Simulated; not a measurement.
**Mending a single-point calculation on TiSi**

System: TiSi (Pmm2, 8 atoms in the cell).
Method of the first run: DFT, PBE, plane waves, PAW.

The structure derives from an entry of the Crystallography Open Database. Text and figures count atoms from 1; the logs count them from 0 in places.

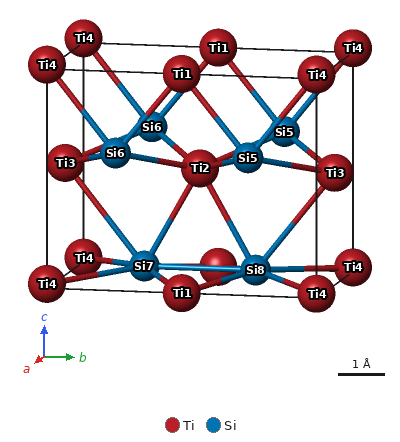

**Figure 1.** The input geometry (ball-and-stick view of the cell of the calculation, seen slightly off an axis; atoms are numbered from 1 in the order of the input).

**The input, the first run**
```yaml
crystal:
  lattice:
    - [3.64451994, 0.0, 0.0]
    - [0.0, 6.0615804, 0.0]
    - [0.0, 0.0, 4.87383838]
  atoms:
    - { symbol: Ti, position: [0.0, 0.5, 0.0001359652] }
    - { symbol: Ti, position: [0.5, 0.5, 0.5089652526] }
    - { symbol: Ti, position: [0.5, 0.0, 0.5116323489] }
    - { symbol: Ti, position: [0.0, 0.0, 0.019858134] }
    - { symbol: Si, position: [0.0, 0.7457469649, 0.6281519703] }
    - { symbol: Si, position: [0.0, 0.2542530351, 0.6281519703] }
    - { symbol: Si, position: [0.5, 0.2936093815, 0.0545521794] }
    - { symbol: Si, position: [0.5, 0.7063906185, 0.0545521794] }
basis:
  ecutwfc: "30 meV"
kpoints:
  mp_grid: { grid: [10, 6, 8] }
hamiltonian:
  xc: pbe
scf:
  occupations: { method: gaussian, width: 0.1 }
  max_iter: 80
output:
  forces: true
  eigenvalues: true
  stress: true
```

Launched with:
```bash
dft run input.yaml --threads 1 --pin off --max-ram 2560MiB --backend cpu --events-out ev --progress --plain --runs-dir out
```

Hardware: 1 CPU thread, shared host.

**Output (the first run)**
```
Error: inconsistent input (basis.ecutwfc, kpoints): the smallest per-k basis holds n_pw = 0 plane waves (k-point 1, counted from 0 among those solved) but the deck needs at least 33 band(s) per channel, and no run solves more bands than the smallest per-k basis has plane waves; raise basis.ecutwfc until the smallest per-k basis, which caps the automatic band count, holds at least 33 plane waves
```

Question: What went wrong, and how is the input to be mended?

Answer: This input holds a deliberate fault: a cutoff in the wrong unit (`basis.ecutwfc`). The program refused the input: “inconsistent input (basis.ecutwfc, kpoints): the smallest per-k basis holds n_pw = 0 plane waves (k-point 1, counted from 0 among those solved) but the deck needs at least 33 band(s) per channel, and no run solves more bands than the smallest per-k basis has plane waves …”

A run of the same system that converges differs from this input as follows (lines with − go, lines with + come):
```diff
-  ecutwfc: "30 meV"
+  ecutwfc: 420
-  max_iter: 80
```

**Output, shortened to warnings, some set-up lines, iterations and results (the second run)**
```
Basis set: ecut = 420 eV, 2069 PW (Γ), exchange–correlation on 50×90×72 points (8 copies of the dense FFT grid, shifted against one another)
Symmetry: 4 space group operations
k-points: 120 of 480 (time reversal used)
Initial density: superposition of atomic densities (neutral atoms: chi_scale 0, normalization atom), corrected by the library's trained network
[...]
SCF iter   1: F=—  HF=-12541.020914 eV  |F-HF|=—  |Δ(HF+E_count)|=         —  Δρ=8.74e-3  dr2=1.06e-1  ethr=1.77e-3  ⟨swp⟩=5.8  Hψ=20160  notcnv=0
SCF iter   2: F=—  HF=-12541.010822 eV  |F-HF|=—  |Δ(HF+E_count)|=   1.01e-2  Δρ=4.76e-3  dr2=3.02e-2  ethr=1.66e-4  ⟨swp⟩=1.0  Hψ=5761  notcnv=0
SCF iter   3: F=—  HF=-12541.006541 eV  |F-HF|=—  |Δ(HF+E_count)|=   4.28e-3  Δρ=7.42e-4  dr2=6.80e-4  ethr=4.71e-5  ⟨swp⟩=2.1  Hψ=5897  notcnv=0
SCF iter   4: F=—  HF=-12541.006434 eV  |F-HF|=—  |Δ(HF+E_count)|=   1.07e-4  Δρ=2.52e-4  dr2=7.35e-5  ethr=1.06e-6  ⟨swp⟩=2.0  Hψ=6598  notcnv=0
SCF iter   5: F=—  HF=-12541.006413 eV  |F-HF|=—  |Δ(HF+E_count)|=   2.08e-5  Δρ=6.48e-5  dr2=4.84e-6  ethr=1.15e-7  ⟨swp⟩=2.0  Hψ=6934  notcnv=0
SCF iter   6: F=—  HF=-12541.006412 eV  |F-HF|=—  |Δ(HF+E_count)|=   5.48e-7  Δρ=2.06e-5  dr2=5.01e-7  ethr=7.57e-9  ⟨swp⟩=2.2  Hψ=6754  notcnv=0
SCF iter   7: F=-12541.006412 eV  HF=-12541.006412 eV  |F-HF|=6.08e-9  |Δ(HF+E_count)|=   5.76e-8  Δρ=3.81e-6  dr2=1.54e-8  ethr=1.56e-10  ⟨swp⟩=9.2  Hψ=18597  notcnv=0
SCF 1 converged in 7 iterations: F = -12541.006412 eV  dr2 = 1.54e-8
SCF converged after 7 iterations
Free energy (F): -12541.006412 eV
Harris-Foulkes:  -12541.006412 eV  (|F-HF|=6.08e-9)
Internal energy: -12540.975343 eV  (E = F + TS)
E sigma→0 (E₀):  -12540.990878 eV
Entropy (-TS):   -0.031069 eV (-3.884 meV/atom)
Fermi energy:    14.305272 eV
--- Per-component energies (eV) ---
  E_band       = -440.178824
  E_kinetic    = 1298.166145
  E_local      = -3637.750480  (includes V_loc(G=0)·N_el)
  E_nonlocal   = 144.578920
  E_hartree    = 1578.120846
  E_xc         = -629.161998
  E_vxc        = -699.436129  (∫ρ·V_xc dr)
  E_paw        = -6247.368723  (= ΣΔE_a)
  E_vpaw       = -701.976933  (= ΣTr[D̂ρ^β])
  E_aug_tail   = 0.000531  (compensation charges beyond the density's cutoff)
  E_ewald      = -5047.560585
  E_smearing   = -0.031069  (= −TS)
  E_closure    = 0.000000  (closes the sum)
  Σ components = -12541.006412   (vs F -12541.006412, Δ=0.00e0)
--- Forces (eV/Å), atoms counted from 1 ---
  atom   1  Ti     0.00000000     0.00000000     2.19199189
  atom   2  Ti     0.00000000     0.00000000     0.52360606
  atom   3  Ti     0.00000000     0.00000000    -0.41903618
  atom   4  Ti     0.00000000     0.00000000     2.30183535
  atom   5  Si    -0.00000000     1.12772515    -2.04179011
  atom   6  Si     0.00000000    -1.12772515    -2.04179011
  atom   7  Si     0.00000000    -4.46392501    -0.25738490
  atom   8  Si     0.00000000     4.46392501    -0.25738490
  max |Σ_I F_I| component: 4.71e-5 eV/Å
--- Stress (GPa, compression-positive) ---
       40.179777       0.000000       0.000000
        0.000000      47.103850       0.000000
        0.000000       0.000000      16.329297
  P = ⅓ Tr σ = 34.5376 GPa (345.376 kbar)
```

**The two runs side by side**

| quantity | the first run | the second run |
| --- | --- | --- |
| outcome | refused | converged |
| free energy per atom (eV) | – | −1567.6258 |
| gap on the mesh (eV) | – | 0.00 |
| pressure (GPa) | – | 34.54 |
| volume per atom (Å³) | – | 13.46 |
| largest force (eV/Å) | – | 4.471 |
| SCF iterations | – | 7 |
| irreducible k-points | – | 120 |
| plane waves at Γ | – | 2069 |
